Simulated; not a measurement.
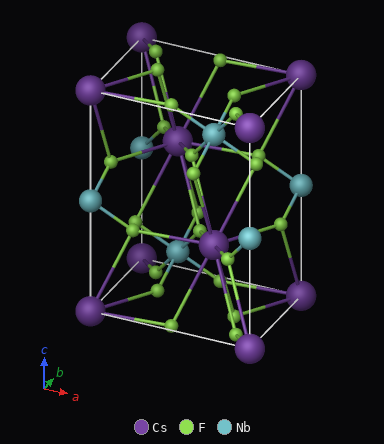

This ball-and-stick model is shown slightly off an axis. Atoms at the boundary of the conventional unit cell (the box) are drawn once for each face, edge or corner they touch. Cell: a = 7.95 Å, b = 7.95 Å, c = 8.25 Å, α = 90.00°, β = 90.00°, γ = 120.00°.

The structure is a structure as deposited in the Crystallography Open Database, scaled to 103.2 % of the listed volume; no relaxation was done. A calculation with the program used it as input.

Summary of the structure:

Answer. Chemical formula CsNbF$_{6}$. Its lattice is rhombohedral (trigonal R), its space group R-3 (No. 148). Cell content 3 Cs, 3 Nb, 18 F; Z = 3. Cs is linked to twelve F at about 3.1 to 3.4 Å. Each F has two Cs and one Nb (about 3.1 to 3.4 Å to Cs, 1.9 Å to Nb). The Nb atoms are each bonded to six F in an octahedral arrangement at about 1.9 Å. With all bonds counted the structure is a three-dimensional framework. Leaving out the bonds to Cs, what remains is separate NbF6 groups.

Theory: DFT, PAW plane waves, PBE. Numerical settings: a cutoff energy of 420 eV, k-points about 0.24 Å⁻¹ apart, Fermi-Dirac smearing of 0.1 eV, no spin polarisation.

How large a gap does the method give, if there is one?

Answer. An insulator at this level, with a gap of 5.83 eV on the k-mesh.

What are the atomic charges by Bader's partition?

Answer. Cs +0.96 e; Nb +3.05 e; F -0.67 e.

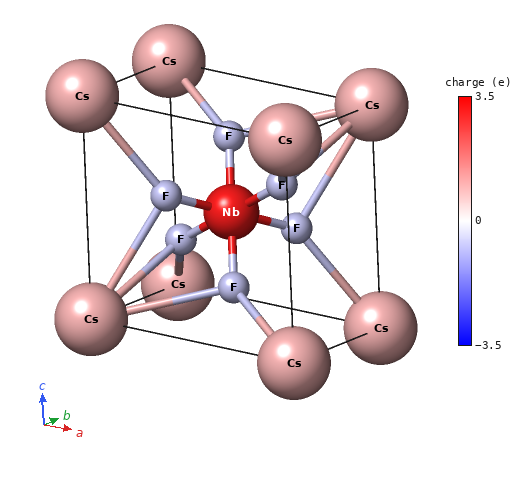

The atoms coloured by those charges. The run's cell of 8 atoms is drawn, so axes and origin can differ from the first picture.

Has the structure come to rest?

Answer. No. The largest force is 0.64 eV/Å, on F. The pressure is 3.4 GPa, so the cell would expand.

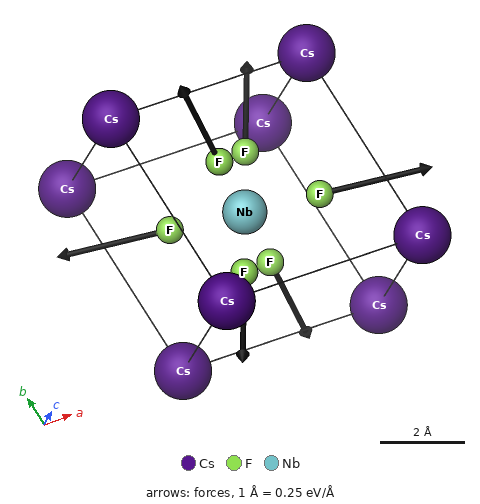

The forces as arrows. The run's cell of 8 atoms is drawn, so axes and origin can differ from the first picture.

The run behind this (8 atoms in its input) took 79 s of wall time on one thread (processor not recorded). Launch command: `dft run input.yaml --threads 1 --pin off --max-ram 2560MiB --backend cpu --events-out ev --progress --plain --runs-dir out`. The program was a development build.
